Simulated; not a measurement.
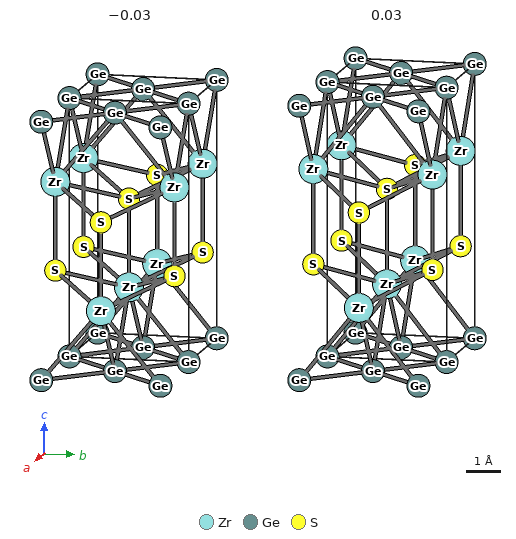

Solid ZrGeS (set up in P4/nmm), under strain along c alone (the other axes held, atoms relaxed), with energies (extrapolated to zero smearing) counted from the relaxed crystal, which is the row at zero. The picture shows the first and the last member. A ball-and-stick model of the cell of the calculation, repeated 2 × 1 × 1 with one cell outlined, seen slightly off an axis.

Computed with an electronic-structure code: DFT PBEsol, scalar-relativistic, plane waves, PAW. Settings: plane-wave cutoff 420 eV; k-point mesh 10 × 10 × 6; occupations gaussian; smearing width 0.1 eV; no spin polarisation; atoms relaxed in a fixed cell; force threshold 0.008 eV/Å.

```json
{"strain": "−0.03", "energy (meV/atom)": "13.25", "a (Å)": "3.600", "c (Å)": "7.756"}
{"strain": "−0.02", "energy (meV/atom)": "5.78", "a (Å)": "3.600", "c (Å)": "7.836"}
{"strain": "−0.01", "energy (meV/atom)": "1.44", "a (Å)": "3.600", "c (Å)": "7.916"}
{"strain": "0.0", "energy (meV/atom)": "0.00", "a (Å)": "3.600", "c (Å)": "7.996"}
{"strain": "0.01", "energy (meV/atom)": "?", "a (Å)": "?", "c (Å)": "?"}
{"strain": "0.02", "energy (meV/atom)": "4.82", "a (Å)": "3.600", "c (Å)": "8.156"}
{"strain": "0.03", "energy (meV/atom)": "10.55", "a (Å)": "3.600", "c (Å)": "8.236"}
```

Estimate the missing row from the others, and compare with the calculation.

A parabola through three neighbouring rows (0.0, 0.02, 0.03) gives, with Lagrange weights, (0.3333)(0.00) + (1.0000)(4.82) + (−0.3333)(10.55) = 1.30 meV/atom. The calculation gives 1.21 meV/atom (a = 3.600 Å, c = 8.076 Å). The estimate is 0.09 meV/atom too high. From the first member to the last: S–Zr 2.661 → 2.859 Å, Ge–Zr 2.811 → 2.885 Å, S–Zr 2.661 → 2.690 Å.

The whole series:

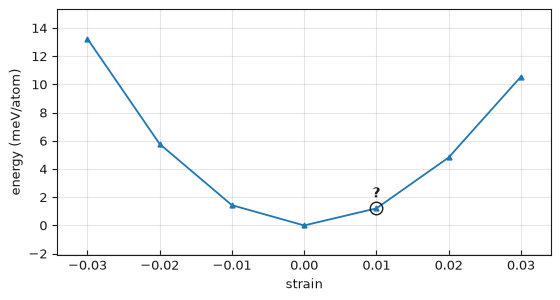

Each member starts from this one structure; whether another phase lies lower wasn't checked.

Wall time of the runs with 6 atoms in the input, where recorded: PBEsol single point, 21 s on one thread of Arm Neoverse V2; PBEsol relaxation (6 runs), 54 to 79 s each on one thread of Intel Xeon Platinum 8259CL (Skylake/Cascade Lake). Launch command: `dft run input.yaml --threads 1 --pin off --max-ram 2560MiB --backend cpu --events-out ev --progress --plain --runs-dir out`. The times give a sense of scale, and aren't a controlled comparison. The hosts were shared, so the times are rough. The program was a development build.
